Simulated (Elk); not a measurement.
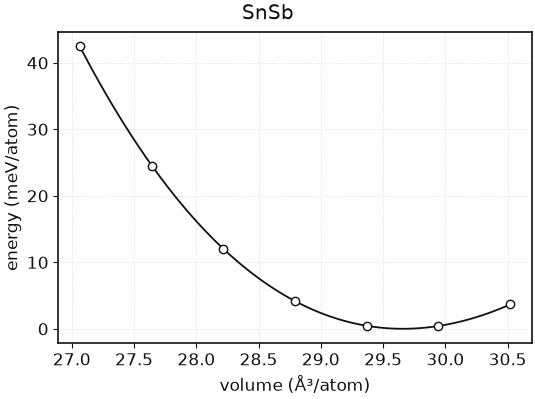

Figure. Energy against volume for SnSb, space group Fm-3m (No. 225).

A third-order Birch–Murnaghan fit gives V0 = 29.66 Å³/atom, B0 = 49.6 GPa and B′ = 5.2. The energy is 42.46 meV/atom at volume 27.07 Å³/atom and 3.68 meV/atom at 30.52 Å³/atom; the lowest computed point is at volume 29.95 Å³/atom (0.39 meV/atom), and no other minimum shows.

Calculation (Elk 11.2.3 (patched build)): all-electron LAPW DFT, no spin polarisation; energies at scaled volumes of the given cell, shape and fractions fixed, counted from the fit's minimum, third-order Birch-Murnaghan fit. Level: PBE.

k mesh 8×8×8; occupations Fermi–Dirac; smearing width 0.05 eV; potentials APW+lo converged; program settings rgkmax 10.

Cell as given: a = 4.335 Å, b = 4.335 Å, c = 4.335 Å, α = 60.00°, β = 60.00°, γ = 60.00°; 2 atoms.

Timing: the PBE single point behind this (2 atoms in its input) took 2.7 min of wall time on 4 threads of Arm Neoverse V2. Launch command: `OMP_NUM_THREADS=4 elk`. The host was shared with other jobs.
